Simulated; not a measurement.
**Single-point calculation of HfV2 (part 3 of 3)**

Continued. System: HfV2 (Fd-3m, 6 atoms in the cell). Method: DFT PBE, spin-orbit coupling, plane waves, PAW; cutoff 420 eV, 8×8×8 k-mesh, Gaussian smearing of 0.05 eV. The structure derives from an entry of the Crystallography Open Database. It belongs to a series of runs on one base structure; here: volume × 1.040.

Geometry of the input (Å; fractional positions):
```
0.0000  3.7028  3.7028
3.7028  0.0000  3.7028
3.7028  3.7028  0.0000
Hf 0.5000  0.5000  0.5000
Hf 0.7500  0.7500  0.7500
V  0.1250  0.1250  0.1250
V  0.6250  0.1250  0.1250
V  0.1250  0.1250  0.6250
V  0.1250  0.6250  0.1250
```

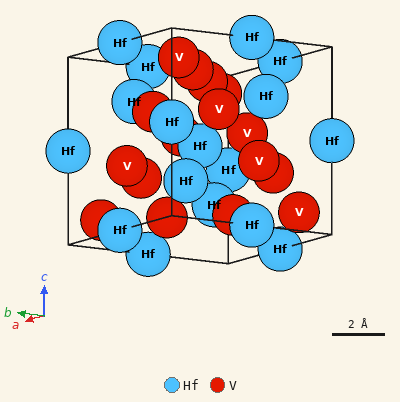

Figure 1. The structure as given in the input (spheres-only view of the cell 4 times as large as that of the calculation, set on its symmetry axes, seen at an oblique angle). An atom can appear more than once, as a periodic image.

## Log, continued
```
  k-point 1: bands = ["-46.4690", "-46.3467", "-46.3239", "-46.3200", "-46.3186", "-46.2002", "-46.1959", "-46.1958", "-43.8546", "-43.8413", "-43.8223", "-43.8091", "-20.9878", "-20.9047", "-20.8462", "-20.8325", "-20.8040", "-20.7921", "-20.6198", "-20.5849", "-20.1011", "-20.0692", "-20.0598", "-20.0551", "-20.0408", "-20.0243", "-19.9408", "-19.8953", "-19.8024", "-19.7665", "-19.7409", "-19.7220", "-19.6380", "-19.5906", "-19.5601", "-19.5232", "-18.2366", "-18.2312", "-18.1151", "-18.1098", "-10.5943", "-10.5848", "-10.5786", "-10.5692", "-10.3500", "-10.3407", "-10.3335", "-10.3243", "5.2267", "5.2274", "5.2284", "5.2285", "5.2298", "5.2303", "5.2304", "5.2305", "5.2309", "5.2310", "5.2321", "5.2321", "6.9625", "6.9630", "6.9637", "6.9648", "6.9650", "6.9655", "6.9663", "6.9670", "6.9751", "6.9766", "6.9789", "6.9796", "6.9805", "6.9807", "6.9816", "6.9825", "10.6990", "10.8073", "14.1043", "14.2172", "14.9151", "14.9174", "14.9363", "15.0374", "15.0405", "15.0600", "15.4622", "15.5292", "15.8174", "15.8460", "15.9555", "16.0082", "16.4845", "16.4866", "16.6299", "16.6321", "16.8340", "16.8438", "16.9116", "16.9234", "17.1895", "17.2225", "17.3970", "17.4325", "17.4928", "17.5368", "18.6225", "18.6489", "18.6767", "18.7161", "18.7894", "18.8199", "18.9801", "19.0027", "19.0130", "19.0982", "19.1051", "19.1253", "19.1634", "19.2193", "19.2226", "19.2790", "19.3310", "19.3379", "20.4725", "20.4909"]
  k-point 2: bands = ["-46.4573", "-46.3389", "-46.3327", "-46.3200", "-46.3178", "-46.2121", "-46.1959", "-46.1958", "-43.8522", "-43.8388", "-43.8250", "-43.8117", "-20.9525", "-20.8762", "-20.8356", "-20.8126", "-20.7958", "-20.7692", "-20.6239", "-20.5883", "-20.0925", "-20.0667", "-20.0624", "-20.0450", "-20.0272", "-20.0015", "-19.9383", "-19.8946", "-19.8251", "-19.7820", "-19.7634", "-19.7333", "-19.6768", "-19.6296", "-19.5913", "-19.5365", "-18.2246", "-18.2192", "-18.1272", "-18.1219", "-10.6000", "-10.5897", "-10.5536", "-10.5434", "-10.3779", "-10.3680", "-10.3272", "-10.3174", "5.2269", "5.2276", "5.2280", "5.2282", "5.2298", "5.2300", "5.2302", "5.2306", "5.2308", "5.2311", "5.2319", "5.2323", "6.9621", "6.9625", "6.9649", "6.9650", "6.9660", "6.9667", "6.9668", "6.9677", "6.9738", "6.9754", "6.9776", "6.9786", "6.9792", "6.9805", "6.9819", "6.9823", "11.1937", "11.3018", "14.1414", "14.2560", "14.8806", "14.9417", "14.9439", "14.9821", "15.0569", "15.0622", "15.1886", "15.3012", "15.8970", "15.9478", "16.0811", "16.1345", "16.5693", "16.5777", "16.7126", "16.7215", "16.8226", "16.8559", "16.9099", "16.9639", "17.0119", "17.0452", "17.1362", "17.1839", "17.3709", "17.4209", "18.1849", "18.3068", "18.6865", "18.7130", "18.7575", "18.7780", "18.8824", "18.9083", "18.9606", "18.9719", "19.0395", "19.0531", "19.1279", "19.2374", "19.3280", "19.3303", "19.4349", "19.4380", "20.1839", "20.1915"]
  k-point 58: bands = ["-46.3969", "-46.3969", "-46.3206", "-46.3206", "-46.2722", "-46.2722", "-46.1960", "-46.1960", "-43.8388", "-43.8388", "-43.8255", "-43.8255", "-20.8469", "-20.8469", "-20.7834", "-20.7834", "-20.6886", "-20.6886", "-20.6638", "-20.6638", "-20.0780", "-20.0780", "-20.0175", "-20.0175", "-19.9315", "-19.9315", "-19.9301", "-19.9301", "-19.8452", "-19.8452", "-19.8451", "-19.8451", "-19.7246", "-19.7246", "-19.6276", "-19.6276", "-18.1758", "-18.1758", "-18.1704", "-18.1704", "-10.5613", "-10.5613", "-10.5554", "-10.5554", "-10.3647", "-10.3647", "-10.3588", "-10.3588", "5.2274", "5.2274", "5.2276", "5.2276", "5.2295", "5.2295", "5.2304", "5.2304", "5.2306", "5.2306", "5.2321", "5.2321", "6.9636", "6.9636", "6.9639", "6.9639", "6.9694", "6.9694", "6.9701", "6.9701", "6.9720", "6.9720", "6.9743", "6.9743", "6.9795", "6.9795", "6.9798", "6.9798", "13.5036", "13.5036", "13.6127", "13.6127", "14.4352", "14.4352", "14.5352", "14.5352", "16.0263", "16.0263", "16.0480", "16.0480", "16.1311", "16.1311", "16.1719", "16.1719", "16.2058", "16.2058", "16.3059", "16.3059", "16.6930", "16.6930", "16.7397", "16.7397", "16.7876", "16.7876", "16.8611", "16.8611", "16.9852", "16.9852", "17.1263", "17.1263", "17.6385", "17.6385", "17.7785", "17.7785", "19.0165", "19.0165", "19.1083", "19.1083", "19.2532", "19.2532", "19.2695", "19.2695", "19.3810", "19.3810", "19.3811", "19.3811", "20.2827", "20.2827"]
--- Löwdin populations: 6 sites ---
  site symbol       q [e]
     0     Hf     26.0488
     1     Hf     26.0488
     2      V     12.8065
     3      V     12.8065
     4      V     12.8065
     5      V     12.8065
  spilling = 0.006504 (of n_electrons = 104.000000)
```

## File populations.tsv
```
# site	symbol	l	j	q
# orbitals = lowdin
# n_electrons = 104.000000
# spilling = 0.006504
0	Hf	0_5S	0.5	1.965653
0	Hf	0_6S	0.5	0.908674
0	Hf	1_5P	0.5	1.997187
0	Hf	1_5P	1.5	3.987792
0	Hf	2_5D	1.5	1.353480
0	Hf	2_5D	2.5	1.840512
0	Hf	3_4F	2.5	5.998177
0	Hf	3_4F	3.5	7.997341
1	Hf	0_5S	0.5	1.965653
1	Hf	0_6S	0.5	0.908674
1	Hf	1_5P	0.5	1.997187
1	Hf	1_5P	1.5	3.987792
1	Hf	2_5D	1.5	1.353480
1	Hf	2_5D	2.5	1.840512
1	Hf	3_4F	2.5	5.998177
1	Hf	3_4F	3.5	7.997341
2	V	0_3S	0.5	1.982909
2	V	0_4S	0.5	0.808087
2	V	1_3P	0.5	1.994637
2	V	1_3P	1.5	3.990443
2	V	2_3D	1.5	1.624836
2	V	2_3D	2.5	2.405586
3	V	0_3S	0.5	1.982909
3	V	0_4S	0.5	0.808087
3	V	1_3P	0.5	1.994637
3	V	1_3P	1.5	3.990443
3	V	2_3D	1.5	1.624836
3	V	2_3D	2.5	2.405586
4	V	0_3S	0.5	1.982909
4	V	0_4S	0.5	0.808087
4	V	1_3P	0.5	1.994637
4	V	1_3P	1.5	3.990443
4	V	2_3D	1.5	1.624836
4	V	2_3D	2.5	2.405586
5	V	0_3S	0.5	1.982909
5	V	0_4S	0.5	0.808087
5	V	1_3P	0.5	1.994637
5	V	1_3P	1.5	3.990443
5	V	2_3D	1.5	1.624836
5	V	2_3D	2.5	2.405586
```

## Key numbers

| quantity | value |
| --- | --- |
| outcome | converged |
| space group (tolerance 0.01 Å) | Fd-3m (227) |
| electrons treated | 104 |
| free energy | −43129.7987 eV |
| Fermi energy | 17.080 eV |
| gap on the k-point mesh | none (metallic) |
| net moment of the cell | 0.90 μB |
| integrated absolute moment | 0.90 μB |
| pressure | −5.14 GPa |
| largest force (length of the vector) | under 0.001 eV/Å |
| hardware | 4 threads of Intel Xeon @ 2.50GHz (Skylake/Cascade Lake), 32 GiB of memory available, shared host |
| wall time | 4.1 min (CPU time 16 min) |
| peak memory | 2.2 GiB |

Warnings of the run: the SCF threshold is looser than advised for the printed stress. The cell is under a tension of 5.1 GPa at this level, so it is not at its equilibrium volume.
